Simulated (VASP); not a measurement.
**Molecular dynamics, with input and output: Mg5Te2O12 (charge −2) (part 6 of 7)**

Continued. System: Mg5Te2O12 (defect cell, 19 atoms in the cell, total charge −2). Method: Kohn-Sham DFT of a periodic cell, PBE, VASP PAW PBE potentials, recommended, no spin polarisation (VASP 6.6.1); cutoff 520 eV, 2×2×2 k-mesh, fermi-dirac of 0.05 eV. The structure derives from a Materials Project entry. It belongs to a series of runs on one base structure; here: dynamics from the last frame of the run before.

Geometry of the input (Å; fractional positions):
```
4.2945  2.4794  3.4410
-4.2945  2.4794  3.4410
0.0000  -4.9588  3.4410
Mg 0.2690  0.5791  0.0426
Mg 0.5520  0.0891  0.2251
Mg 0.9268  0.7220  0.4449
Mg 0.7574  0.4299  0.9163
Mg 0.1045  0.2214  0.5712
Te 0.0107  -0.0002  0.0128
Te 0.4842  0.5155  0.4895
O  0.4149  0.5848  0.7850
O  0.7918  0.4622  0.5654
O  0.5871  0.8067  0.4153
O  0.5446  0.4195  0.1748
O  0.1963  0.5433  0.3702
O  0.4229  0.2178  0.5355
O  0.9507  0.0265  0.3325
O  0.3047  0.9018  0.1318
O  0.9310  0.6908  0.0483
O  0.7079  0.1061  0.9224
O  0.0520  0.9281  0.7016
O  0.1096  0.3000  0.9221
```

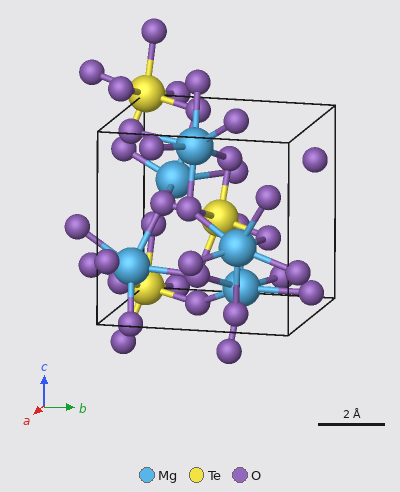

The geometry at step 15 of the log (ball-and-stick view of the cell of the calculation, seen slightly off an axis; bonded neighbours outside the cell are drawn too).

**Trajectory as extended XYZ, continued**
```
19
Lattice="4.2945 2.4794 3.4410 -4.2945 2.4794 3.4410 0.0000 -4.9588 3.4410" Properties=species:S:1:pos:R:3:forces:R:3 step=5 energy=-98.63612 temperature=914.0
Mg   -1.3678    1.8021    3.0364   -0.3460  -0.3839   0.4172
Mg    2.0089    0.4971    2.9313    0.1403  -1.1852   0.6409
Mg    0.9489    1.9374    7.2207   -1.1003  -0.3274   0.0368
Mg    1.4070   -1.5518    7.2582   -0.8763  -0.2037   0.0027
Mg   -0.3931   -2.0649    3.1201   -2.0376  -0.4218  -1.5447
Te    0.0246   -0.0072    0.0883    0.6892  -1.8378  -1.0430
Te   -0.1317    0.0663    5.1203    0.1184   0.8987   1.2660
O    -0.6984   -1.4845    6.0773    0.9587   2.2660   0.4083
O     1.4964    0.2738    6.2524   -0.1337  -0.5811   0.7838
O    -0.9811    1.4357    6.2243    1.9823  -1.5752  -0.2697
O     0.5489    1.4847    3.9226   -0.0165  -0.0063   0.4495
O    -1.5107   -0.0107    3.8046    0.0045  -1.1227  -0.1180
O     0.8538   -1.1312    4.0070    1.5842   1.8796   0.6438
O     4.0595    0.7334    4.5496   -2.6817   2.9379  -0.2883
O    -2.6711    2.4113    4.6275   -0.5371   0.8447  -2.2530
O     0.9566    3.7174    5.7786    0.5465  -0.0257  -0.8026
O     2.5102   -2.6129    5.9617    2.4442   0.0587   1.5344
O    -3.7509   -1.0573    5.7820    0.4992  -1.5460   0.3974
O    -0.8000   -3.6376    4.6073   -1.2421   0.3196  -0.2683
19
Lattice="4.2945 2.4794 3.4410 -4.2945 2.4794 3.4410 0.0000 -4.9588 3.4410" Properties=species:S:1:pos:R:3:forces:R:3 step=7 energy=-98.47610 temperature=880.7
Mg   -1.3850    1.7612    3.0273   -0.1294   0.3710   0.3047
Mg    2.0188    0.4998    2.9145    0.0075  -1.4401   0.7887
Mg    0.9709    1.9594    7.2286   -1.5481  -0.6745  -0.1128
Mg    1.4017   -1.5327    7.2667   -0.8539  -0.4460  -0.1321
Mg   -0.3596   -2.0837    3.1250   -2.5107  -0.4389  -1.7579
Te    0.0166    0.0034    0.0906    0.3617  -2.9082  -1.4713
Te   -0.1306    0.0737    5.1203    0.6053   0.3937   0.9747
O    -0.6754   -1.4900    6.0541    0.5933   1.5865   0.7685
O     1.5309    0.2540    6.2568   -0.6308  -0.3081   0.6962
O    -0.9785    1.4379    6.2219    1.9022  -1.5683  -0.3148
O     0.5540    1.4681    3.9285   -0.1082   0.2178   0.3004
O    -1.5213   -0.0260    3.7961    0.6328  -0.8453   0.2503
O     0.8567   -1.1434    3.9932    1.7618   2.4428   1.0684
O     4.0718    0.7439    4.5646   -2.6767   2.7442  -0.3473
O    -2.7227    2.4502    4.6161    0.4543   0.6974  -1.9275
O     0.9303    3.6901    5.7843    0.6679   0.1909  -0.7750
O     2.5023   -2.6380    5.9704    2.5281   0.5376   1.5052
O    -3.7417   -1.0745    5.7840    0.5180  -1.4421   0.2065
O    -0.8030   -3.6699    4.6141   -1.5710   0.8816  -0.0395
19
Lattice="4.2945 2.4794 3.4410 -4.2945 2.4794 3.4410 0.0000 -4.9588 3.4410" Properties=species:S:1:pos:R:3:forces:R:3 step=8 energy=-98.43554 temperature=888.6
Mg   -1.3939    1.7407    3.0232   -0.0219   0.7157   0.2258
Mg    2.0238    0.4993    2.9069   -0.0655  -1.5796   0.8257
Mg    0.9801    1.9697    7.2324   -1.8133  -0.8058  -0.1439
Mg    1.3979   -1.5236    7.2708   -0.8329  -0.5677  -0.1895
Mg   -0.3459   -2.0938    3.1251   -2.6153  -0.3618  -1.7649
Te    0.0126    0.0081    0.0913    0.0672  -3.4040  -1.7359
Te   -0.1300    0.0775    5.1205    0.8776   0.1420   0.8209
O    -0.6624   -1.4893    6.0438    0.4041   1.2161   0.9604
O     1.5473    0.2432    6.2605   -0.8388  -0.1626   0.6451
O    -0.9733    1.4358    6.2201    1.7805  -1.4754  -0.2965
O     0.5564    1.4600    3.9322   -0.1419   0.3557   0.1945
O    -1.5256   -0.0356    3.7921    0.9401  -0.6964   0.4190
O     0.8617   -1.1447    3.9883    1.7498   2.5598   1.1337
O     4.0726    0.7550    4.5715   -2.6036   2.5263  -0.3795
O    -2.7484    2.4714    4.6062    1.0773   0.6386  -1.5917
O     0.9183    3.6765    5.7856    0.7085   0.2973  -0.7139
O     2.5034   -2.6499    5.9780    2.5143   0.7424   1.4539
O    -3.7359   -1.0863    5.7855    0.5222  -1.2740   0.0561
O    -0.8077   -3.6847    4.6174   -1.7021   1.1438   0.0649
19
Lattice="4.2945 2.4794 3.4410 -4.2945 2.4794 3.4410 0.0000 -4.9588 3.4410" Properties=species:S:1:pos:R:3:forces:R:3 step=10 energy=-98.42613 temperature=952.6
Mg   -1.4123    1.7010    3.0151    0.1717   1.2849   0.0733
Mg    2.0339    0.4939    2.8938   -0.2153  -1.8110   0.8497
Mg    0.9939    1.9886    7.2399   -2.3325  -0.9867  -0.1503
Mg    1.3878   -1.5065    7.2789   -0.7788  -0.8074  -0.2814
Mg   -0.3248   -2.1155    3.1207   -2.5243  -0.0013  -1.5516
Te    0.0045    0.0160    0.0920   -0.7936  -4.2514  -2.2661
Te   -0.1281    0.0855    5.1215    1.4809  -0.4027   0.4991
O    -0.6342   -1.4834    6.0267    0.0522   0.5015   1.3246
O     1.5774    0.2207    6.2708   -1.1476   0.1373   0.5315
O    -0.9553    1.4255    6.2152    1.3871  -1.1080  -0.1430
O     0.5606    1.4451    3.9403   -0.1873   0.6713  -0.0664
O    -1.5302   -0.0580    3.7860    1.4254  -0.4076   0.7075
O     0.8791   -1.1369    3.9828    1.4786   2.4095   0.9493
O     4.0635    0.7877    4.5841   -2.3139   1.8956  -0.4284
O    -2.7957    2.5176    4.5799    2.5270   0.5307  -0.6323
O     0.8965    3.6500    5.7855    0.7405   0.4871  -0.5116
O     2.5161   -2.6709    5.9994    2.3561   1.0483   1.2779
O    -3.7219   -1.1153    5.7887    0.5080  -0.7129  -0.3433
O    -0.8244   -3.7100    4.6245   -1.8300   1.5423   0.1510
19
Lattice="4.2945 2.4794 3.4410 -4.2945 2.4794 3.4410 0.0000 -4.9588 3.4410" Properties=species:S:1:pos:R:3:forces:R:3 step=12 energy=-98.48284 temperature=1069.7
Mg   -1.4309    1.6641    3.0070    0.3223   1.6925  -0.0303
Mg    2.0437    0.4816    2.8831   -0.3453  -1.8806   0.8505
Mg    0.9998    2.0047    7.2472   -2.6591  -1.0744  -0.1277
Mg    1.3744   -1.4916    7.2862   -0.7157  -1.0450  -0.3345
Mg   -0.3120   -2.1380    3.1104   -2.1444   0.5531  -1.1155
Te   -0.0046    0.0212    0.0912   -1.7582  -4.7741  -2.5544
Te   -0.1251    0.0936    5.1228    2.1715  -1.0312   0.1430
O    -0.6045   -1.4743    6.0163   -0.2281  -0.0889   1.6120
O     1.6023    0.1979    6.2844   -1.3348   0.4639   0.3976
O    -0.9290    1.4087    6.2093    0.8307  -0.5022   0.1944
O     0.5641    1.4333    3.9485   -0.1897   1.0146  -0.3551
O    -1.5272   -0.0837    3.7835    1.5898  -0.1620   0.8952
O     0.9054   -1.1156    3.9822    0.9865   1.8288   0.4563
O     4.0413    0.8324    4.5948   -1.8793   1.0813  -0.4044
O    -2.8310    2.5687    4.5490    3.9190   0.4208   0.4300
O     0.8779    3.6251    5.7825    0.7317   0.6389  -0.1915
O     2.5423   -2.6870    6.0288    1.9455   1.1301   0.9592
O    -3.7045   -1.1495    5.7900    0.4605   0.0677  -0.8243
O    -0.8519   -3.7280    4.6327   -1.6951   1.6934  -0.0063
19
Lattice="4.2945 2.4794 3.4410 -4.2945 2.4794 3.4410 0.0000 -4.9588 3.4410" Properties=species:S:1:pos:R:3:forces:R:3 step=14 energy=-98.57418 temperature=1223.0
Mg   -1.4492    1.6316    2.9984    0.4309   1.9565  -0.0379
Mg    2.0527    0.4620    2.8751   -0.4260  -1.7134   0.8646
Mg    0.9963    2.0178    7.2544   -2.6353  -1.0979  -0.1198
Mg    1.3578   -1.4799    7.2927   -0.6619  -1.2714  -0.3478
Mg   -0.3064   -2.1597    3.0956   -1.6956   1.1253  -0.6146
Te   -0.0154    0.0234    0.0885   -2.1500  -4.7839  -2.2377
Te   -0.1204    0.1013    5.1242    2.9163  -1.7821  -0.2463
O    -0.5746   -1.4652    6.0143   -0.4012  -0.4845   1.7632
O     1.6212    0.1765    6.3009   -1.4056   0.7923   0.2311
O    -0.8967    1.3884    6.2043    0.1603   0.2951   0.7186
O     0.5667    1.4265    3.9551   -0.1707   1.3304  -0.6232
O    -1.5153   -0.1116    3.7858    1.3334   0.0251   0.9553
O     0.9385   -1.0830    3.9842    0.4663   1.0294  -0.1245
O     4.0075    0.8852    4.6039   -1.3571   0.1815  -0.2473
O    -2.8466    2.6247    4.5188    4.6537   0.2526   1.1263
O     0.8625    3.6024    5.7784    0.6888   0.7367   0.2261
O     2.5805   -2.6978    6.0650    1.1285   0.9547   0.4160
O    -3.6837   -1.1850    5.7868    0.3542   0.9047  -1.2834
O    -0.8901   -3.7375    4.6412   -1.2420   1.5806  -0.4193
19
Lattice="4.2945 2.4794 3.4410 -4.2945 2.4794 3.4410 0.0000 -4.9588 3.4410" Properties=species:S:1:pos:R:3:forces:R:3 step=15 energy=-98.61813 temperature=1303.3
Mg   -1.4581    1.6173    2.9939    0.4728   2.0414   0.0040
Mg    2.0568    0.4494    2.8721   -0.4414  -1.5442   0.8731
Mg    0.9909    2.0230    7.2580   -2.4884  -1.0995  -0.1265
Mg    1.3482   -1.4754    7.2956   -0.6381  -1.3730  -0.3489
Mg   -0.3059   -2.1695    3.0869   -1.4981   1.3651  -0.3824
Te   -0.0215    0.0232    0.0865   -1.8585  -4.5416  -1.7899
Te   -0.1172    0.1049    5.1250    3.2947  -2.1883  -0.4423
O    -0.5598   -1.4614    6.0169   -0.4398  -0.5910   1.7729
O     1.6281    0.1669    6.3100   -1.3999   0.9537   0.1363
O    -0.8794    1.3781    6.2030   -0.1868   0.7291   1.0310
O     0.5677    1.4257    3.9573   -0.1629   1.4549  -0.7292
O    -1.5063   -0.1261    3.7889    1.0619   0.1040   0.9311
O     0.9568   -1.0637    3.9851    0.2416   0.6059  -0.3822
O     3.9870    0.9133    4.6081   -1.0788  -0.2767  -0.1118
O    -2.8452    2.6543    4.5053    4.6001   0.1267   1.2216
O     0.8559    3.5921    5.7766    0.6537   0.7621   0.4557
O     2.6030   -2.7013    6.0848    0.5092   0.7738   0.0194
O    -3.6721   -1.2019    5.7826    0.2671   1.2743  -1.4538
O    -0.9127   -3.7391    4.6449   -0.9169   1.4487  -0.6929
19
Lattice="4.2945 2.4794 3.4410 -4.2945 2.4794 3.4410 0.0000 -4.9588 3.4410" Properties=species:S:1:pos:R:3:forces:R:3 step=17 energy=-98.63197 temperature=1428.3
Mg   -1.4753    1.5934    2.9846    0.5483   2.1442   0.1748
Mg    2.0641    0.4192    2.8682   -0.4156  -1.0834   0.8838
Mg    0.9731    2.0309    7.2651   -1.9976  -1.1089  -0.1578
Mg    1.3267   -1.4701    7.3007   -0.6023  -1.5346  -0.3387
Mg   -0.3088   -2.1860    3.0681   -1.2022   1.7042   0.0139
Te   -0.0350    0.0207    0.0816   -0.0473  -3.4956  -0.4064
Te   -0.1089    0.1111    5.1262    3.9810  -2.9244  -0.7433
O    -0.5310   -1.4560    6.0295   -0.4363  -0.6210   1.6485
O     1.6366    0.1513    6.3293   -1.3347   1.2331  -0.0798
O    -0.8447    1.3605    6.2050   -0.8156   1.5217   1.6241
O     0.5690    1.4300    3.9588   -0.1778   1.5831  -0.8370
O    -1.4836   -0.1556    3.7992    0.3415   0.2547   0.7818
O     0.9955   -1.0218    3.9852   -0.1331  -0.1899  -0.7512
O     3.9403    0.9698    4.6164   -0.5283  -1.1730   0.2725
O    -2.8237    2.7160    4.4822    3.6526  -0.2609   0.9078
O     0.8449    3.5740    5.7750    0.5761   0.7766   0.9188
O     2.6506   -2.7057    6.1253   -1.2782   0.2813  -1.0866
O    -3.6472   -1.2311    5.7679   -0.0067   1.7922  -1.5664
O    -0.9627   -3.7367    4.6493   -0.1522   1.1238  -1.2553
19
Lattice="4.2945 2.4794 3.4410 -4.2945 2.4794 3.4410 0.0000 -4.9588 3.4410" Properties=species:S:1:pos:R:3:forces:R:3 step=19 energy=-98.46149 temperature=1451.1
Mg   -1.4912    1.5763    2.9756    0.6304   2.1640   0.4132
Mg    2.0702    0.3839    2.8674   -0.3190  -0.5314   0.8240
Mg    0.9473    2.0351    7.2718   -1.3896  -1.1373  -0.1980
Mg    1.3021   -1.4700    7.3047   -0.5704  -1.6133  -0.3315
Mg   -0.3162   -2.1970    3.0486   -1.0271   1.8470   0.3134
Te   -0.0491    0.0156    0.0762    3.0061  -1.8717   1.1883
Te   -0.0976    0.1155    5.1270    4.4561  -3.3167  -0.7650
O    -0.5035   -1.4537    6.0516   -0.3720  -0.4347   1.3340
O     1.6380    0.1418    6.3489   -1.2282   1.4271  -0.3070
O    -0.8131    1.3504    6.2160   -1.2186   1.9562   1.9311
O     0.5694    1.4432    3.9557   -0.2620   1.4842  -0.7790
O    -1.4582   -0.1849    3.8143   -0.4275   0.4053   0.5202
O     1.0350   -0.9792    3.9812   -0.4561  -0.8902  -0.8838
O     3.8889    1.0221    4.6267   -0.0279  -1.9336   0.7284
O    -2.7814    2.7786    4.4632    2.0879  -0.7832   0.2728
O     0.8367    3.5595    5.7784    0.5057   0.7606   1.3146
O     2.6928   -2.7087    6.1612   -3.6261  -0.2884  -2.5320
O    -3.6213   -1.2517    5.7440   -0.4054   1.9456  -1.3393
O    -1.0156   -3.7279    4.6470    0.6191   0.8292  -1.7036
19
Lattice="4.2945 2.4794 3.4410 -4.2945 2.4794 3.4410 0.0000 -4.9588 3.4410" Properties=species:S:1:pos:R:3:forces:R:3 step=20 energy=-98.32239 temperature=1426.8
Mg   -1.4985    1.5705    2.9715    0.6822   2.1491   0.5280
Mg    2.0729    0.3651    2.8682   -0.2435  -0.2359   0.7427
Mg    0.9321    2.0357    7.2750   -1.0868  -1.1524  -0.2183
Mg    1.2888   -1.4722    7.3063   -0.5442  -1.6083  -0.3279
Mg   -0.3215   -2.2001    3.0390   -0.9724   1.8526   0.4361
Te   -0.0556    0.0125    0.0737    4.5663  -0.9959   1.8459
Te   -0.0906    0.1170    5.1272    4.5708  -3.3094  -0.6277
O    -0.4902   -1.4535    6.0658   -0.3297  -0.2877   1.1181
O     1.6362    0.1398    6.3583   -1.1696   1.4788  -0.4216
O    -0.7994    1.3492    6.2255   -1.2971   1.9626   1.9008
O     0.5691    1.4531    3.9526   -0.3356   1.3341  -0.6833
O    -1.4458   -0.1990    3.8231   -0.7665   0.4805   0.3668
O     1.0544   -0.9590    3.9774   -0.6249  -1.1911  -0.8511
O     3.8624    1.0451    4.6332    0.1890  -2.2175   0.9277
O    -2.7549    2.8092    4.4542    1.2882  -1.0574  -0.0285
O     0.8335    3.5537    5.7827    0.4784   0.7467   1.4640
O     2.7078   -2.7107    6.1749   -4.7394  -0.5410  -3.2307
O    -3.6088   -1.2583    5.7289   -0.6379   1.8986  -1.1056
O    -1.0417   -3.7217    4.6424    0.9565   0.7138  -1.8410
19
Lattice="4.2945 2.4794 3.4410 -4.2945 2.4794 3.4410 0.0000 -4.9588 3.4410" Properties=species:S:1:pos:R:3:forces:R:3 step=22 energy=-98.09816 temperature=1376.6
Mg   -1.5113    1.5644    2.9646    0.8152   2.0776   0.6836
Mg    2.0777    0.3264    2.8715   -0.0295   0.3974   0.4292
Mg    0.8986    2.0338    7.2809   -0.5245  -1.1588  -0.2557
Mg    1.2603   -1.4809    7.3087   -0.4357  -1.5024  -0.3195
Mg   -0.3346   -2.2015    3.0208   -0.9030   1.7540   0.6475
Te    4.2282    2.4852    3.5106    6.5544   0.4543   2.4721
Te   -0.0742    0.1182    5.1273    4.5296  -2.8841  -0.0942
O    -0.4646   -1.4541    6.0988   -0.2894   0.0545   0.6009
O     1.6278    0.1418    6.3757   -1.0616   1.4817  -0.6306
O    -0.7768    1.3546    6.2523   -1.2447   1.5573   1.4576
O     0.5670    1.4782    3.9435   -0.5487   0.8486  -0.3815
O    -1.4242   -0.2257    3.8423   -1.2741   0.6305   0.0711
O     1.0908   -0.9234    3.9663   -1.0455  -1.7349  -0.5871
O     3.8097    1.0824    4.6505    0.5570  -2.4821   1.1414
O    -2.6968    2.8666    4.4356   -0.0831  -1.5697  -0.4507
O     0.8291    3.5448    5.7977    0.4456   0.7097   1.6323
O     2.7176   -2.7171    6.1887   -5.8702  -0.8169  -4.0417
O    -3.5863   -1.2640    5.6942   -1.1058   1.6391  -0.4731
O    -1.0901   -3.7061    4.6255    1.5105   0.5546  -1.9027
19
Lattice="4.2945 2.4794 3.4410 -4.2945 2.4794 3.4410 0.0000 -4.9588 3.4410" Properties=species:S:1:pos:R:3:forces:R:3 step=24 energy=-98.08400 temperature=1387.7
Mg   -1.5214    1.5658    2.9602    0.9793   1.9580   0.7060
Mg    2.0825    0.2888    2.8764    0.2656   1.0984  -0.0868
Mg    0.8628    2.0277    7.2859   -0.0084  -1.0867  -0.2780
Mg    1.2299   -1.4951    7.3099   -0.2037  -1.2598  -0.2835
Mg   -0.3512   -2.1966    3.0047   -0.8568   1.5429   0.8538
Te    4.2217    2.4786    3.5081    6.1564   1.2145   2.0099
Te   -0.0544    0.1174    5.1273    4.1450  -2.1327   0.5886
O    -0.4403   -1.4543    6.1355   -0.3598   0.3882   0.0075
O     1.6136    0.1520    6.3898   -0.9519   1.3614  -0.7886
O    -0.7607    1.3683    6.2873   -1.0471   0.7811   0.6514
O     0.5619    1.5082    3.9322   -0.8099   0.1541   0.0097
O    -1.4092   -0.2493    3.8622   -1.5067   0.7649  -0.1412
O     1.1219   -0.8968    3.9519   -1.5719  -2.1853  -0.1155
O     3.7594    1.1068    4.6741    0.8370  -2.2634   0.9545
O    -2.6385    2.9160    4.4144   -1.0954  -1.9964  -0.6158
O     0.8271    3.5398    5.8216    0.4574   0.6615   1.5844
O     2.6964   -2.7280    6.1811   -4.7758  -0.6919  -3.6358
O    -3.5696   -1.2608    5.6566   -1.5073   1.2400   0.2822
O    -1.1309   -3.6874    4.5982    1.8554   0.4692  -1.6911
19
Lattice="4.2945 2.4794 3.4410 -4.2945 2.4794 3.4410 0.0000 -4.9588 3.4410" Properties=species:S:1:pos:R:3:forces:R:3 step=25 energy=-98.11828 temperature=1400.9
Mg   -1.5252    1.5691    2.9589    1.0642   1.8854   0.6688
Mg    2.0852    0.2712    2.8789    0.4295   1.4502  -0.3928
Mg    0.8448    2.0232    7.2880    0.2466  -1.0106  -0.2792
Mg    1.2144   -1.5040    7.3102   -0.0281  -1.0912  -0.2426
Mg   -0.3607   -2.1921    2.9978   -0.8327   1.4063   0.9685
Te    4.2201    2.4756    3.5074    5.2369   1.3537   1.5140
Te   -0.0435    0.1165    5.1275    3.8525  -1.7290   0.8979
O    -0.4288   -1.4538    6.1541   -0.4497   0.5319  -0.3008
O     1.6044    0.1598    6.3953   -0.8883   1.2584  -0.8450
O    -0.7549    1.3771    6.3064   -0.9600   0.3434   0.1823
O     0.5578    1.5238    3.9265   -0.9436  -0.2407   0.2134
O    -1.4047   -0.2595    3.8719   -1.5164   0.8320  -0.2020
O     1.1345   -0.8877    3.9443   -1.8550  -2.3701   0.1614
O     3.7358    1.1143    4.6880    0.9505  -1.9949   0.7042
O    -2.6112    2.9369    4.4025   -1.4788  -2.1741  -0.6223
O     0.8270    3.5386    5.8368    0.4771   0.6218   1.4729
O     2.6754   -2.7349    6.1696   -3.5885  -0.5161  -3.0584
O    -3.5641   -1.2566    5.6380   -1.6640   1.0157   0.6686
O    -1.1477   -3.6770    4.5810    1.9598   0.4402  -1.5094
```

The PBE dynamics run behind this (19 atoms in its input) took 27 min (wall time) on one MPI rank of Intel Xeon Platinum 8488C (Sapphire Rapids). The command was `mpirun -np 1 vasp_std > vasp.out`. The host was shared with other jobs.
